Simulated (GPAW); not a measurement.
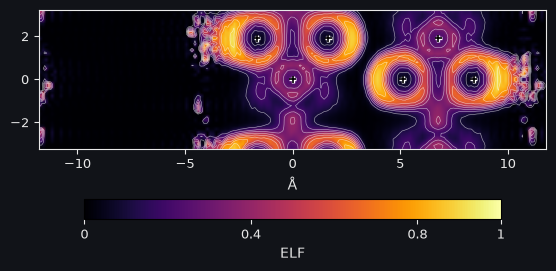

The ELF on a plane through atoms (crosses mark nuclei in the plane).

Method: GPAW 26.7.0, Kohn-Sham DFT of a periodic cell, PBE, GPAW PAW data sets (gpaw-data 1.2.1).

Candidates:
A. GeSe2, a = 5.94 Å, b = 5.94 Å, c = 9.57 Å, α = 90.00°, β = 90.00°, γ = 90.00°. Space group I-42d; a cell that goes back to a database of computed crystals (as listed there, or changed since), not necessarily the ambient phase; not relaxed (largest force 0.3 eV/Å); computed pressure about 2 GPa in this cell.
B. MoSe2, a = 3.32 Å, b = 3.32 Å, c = 22.89 Å, α = 90.00°, β = 90.00°, γ = 120.00°. Space group P-3m1; a cell that goes back to a database of computed crystals (as listed there, or changed since), not necessarily the ambient phase.
C. WS2, a = 3.18 Å, b = 3.18 Å, c = 28.53 Å, α = 90.00°, β = 90.00°, γ = 120.00°. Space group P3m1; a cell that goes back to a database of computed crystals (as listed there, or changed since), not necessarily the ambient phase.

**Which system is this?**

Candidate B: MoSe2 on the (110) plane of the conventional cell, which holds Mo and Se. Mo–Se (2.53 Å): the ELF is about 0.50 at the midpoint.

Time and hardware: 3 timed runs behind this (PBE single point; inputs of 6 to 9 atoms) took 2.2 to 6.3 min of wall time each, on one thread of Intel Xeon at 2.5 GHz (Skylake/Cascade Lake) or Intel Xeon at 2.7 GHz. The hosts were shared, so the times are rough.
